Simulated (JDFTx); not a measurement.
# A series of single points on AlAs

System: AlAs (F-43m, 2 atoms in the cell).
Method: Kohn-Sham DFT of a periodic cell, RPBE, PseudoDojo-SR-PBE-0.5-standard, no spin polarisation (JDFTx 1.7.0 (patched build)).

The 7 runs differ only in the geometry, by an even scaling of the cell at fixed fractional positions. The structure derives from an entry of the Crystallography Open Database.

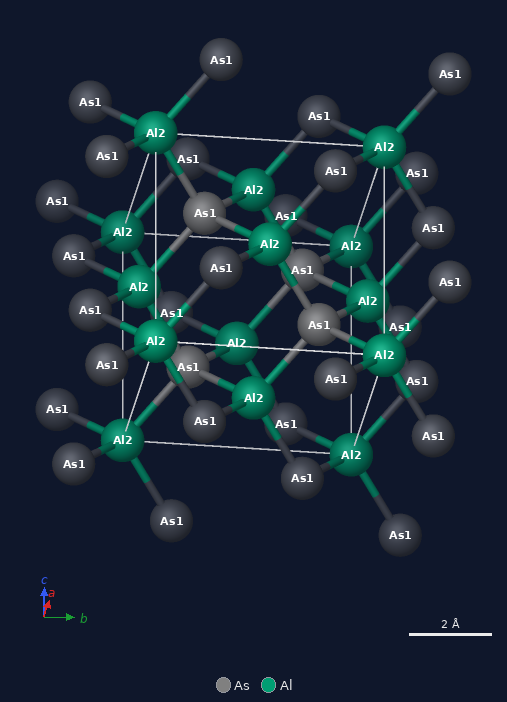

Figure 1. The structure of run 4 (ball-and-stick view of the cell 4 times as large as that of the calculation, set on its symmetry axes, seen at an oblique angle; neighbours outside the cell are drawn fainter; atoms are numbered from 1 in the order of the input).

### Input of run 4
```
lattice Face-Centered Cubic 10.6973616463
coords-type Lattice
ion As     0.7500000000     0.7500000000     0.7500000000 1
ion Al     0.0000000000     0.0000000000     0.0000000000 1

ion-species pseudo/As.upf
ion-species pseudo/Al.upf
elec-cutoff 42 336
elec-ex-corr gga-x-rpbe gga-c-pbe
kpoint-folding 8 8 8
elec-smearing Fermi 0.0018374661
elec-n-bands 15
electronic-SCF nIterations 100 energyDiffThreshold 1e-09
electronic-minimize nIterations 30 energyDiffThreshold 1e-7
forces-output-coords Cartesian

dump-name run.$VAR
dump End Ecomponents EigStats BandEigs Kpoints Forces Stress
```

Command:
```bash
jdftx -c 1 -i AlAs.in -o AlAs.out
```

Lattice vectors (Å) and fractional positions of run 4:
```
   0.000000    2.830400    2.830400
   2.830400    0.000000    2.830400
   2.830400    2.830400    0.000000
As  0.750000  0.750000  0.750000
Al  0.000000  0.000000  0.000000
```

Run 2 has the same physical settings and fractional positions; its lattice vectors (Å) are:
```
   0.000000    2.792147    2.792147
   2.792147    0.000000    2.792147
   2.792147    2.792147    0.000000
```

### Results, with one run withheld

| run | volume per atom (Å³) | free energy per atom, from the lowest run given (meV) | pressure (GPa) | gap on the mesh (eV) |
| --- | --- | --- | --- | --- |
| 1 | 21.314 | 70.37 | 9.50 | 1.38 |
| 2 | 21.768 | ? | ? | ? |
| 3 | 22.221 | 28.03 | 5.58 | 1.46 |
| 4 | 22.675 | 14.63 | 3.90 | 1.50 |
| 5 | 23.128 | 5.80 | 2.37 | 1.54 |
| 6 | 23.582 | 1.05 | 1.00 | 1.57 |
| 7 | 24.035 | 0.00 | −0.25 | 1.61 |

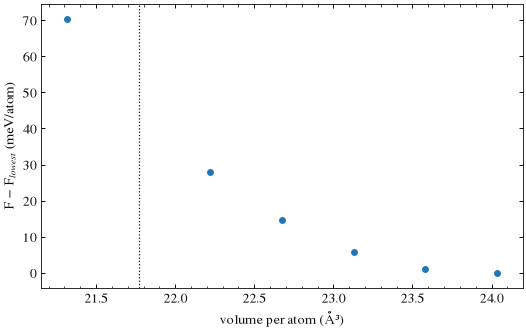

Figure 2. Free energy per atom of the runs given; the dotted line marks run 2.

What should run 2 give?

A cubic polynomial in V^(−2/3) (the Birch–Murnaghan form), fitted to the 6 runs given, misses them by at most 0.01 meV per atom. With x = V^(−2/3) − 0.12438 Å⁻², it reads F = 11.834 + 5960.4 x + 7.4954e+05 x² + 8.3015e+05 x³ (meV per atom). At run 2 it gives 46.40 meV per atom, and the run itself gives 46.42. The slope of the fit gives a pressure −dF/dV of 7.44 GPa there, and the run prints 7.44 GPa. The fit has its minimum at 23.943 Å³ per atom, where V d²F/dV² gives 63.7 GPa: the bulk modulus at this level, since symmetry fixes the shape and the positions. The gap on the mesh goes, without turning, from 1.38 eV in run 1 to 1.61 eV in run 7; run 2 has 1.42 eV. These are gaps of this functional on this mesh, which can miss the band edges; they aren't the measured gap.

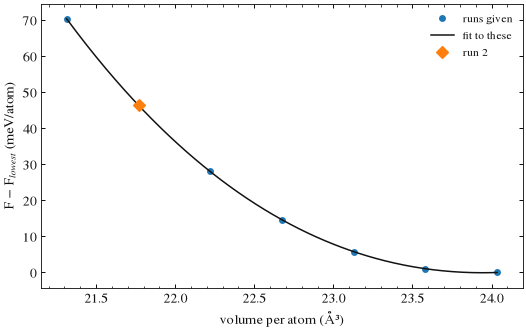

Figure 3. The fit and the withheld run.

### Some lines of the output (run 2)
```
[...]
unit cell volume = 293.793
     Etot =      -98.0533172237637700
        F =      -98.0533172242774640
	HOMO-LUMO gap: +0.052278
	Optical gap  : +0.090804 at state 0 ( [ +0.000000 +0.000000 +0.000000 ] spin 0 )
```

Cost: 7 timed runs behind this (RPBE equation of state; inputs of 2 atoms) took 61 to 67 s of wall time each (median 63 s), on one thread of Intel Xeon Platinum 8375C (Ice Lake). The hosts were shared with other jobs, which can slow a run.
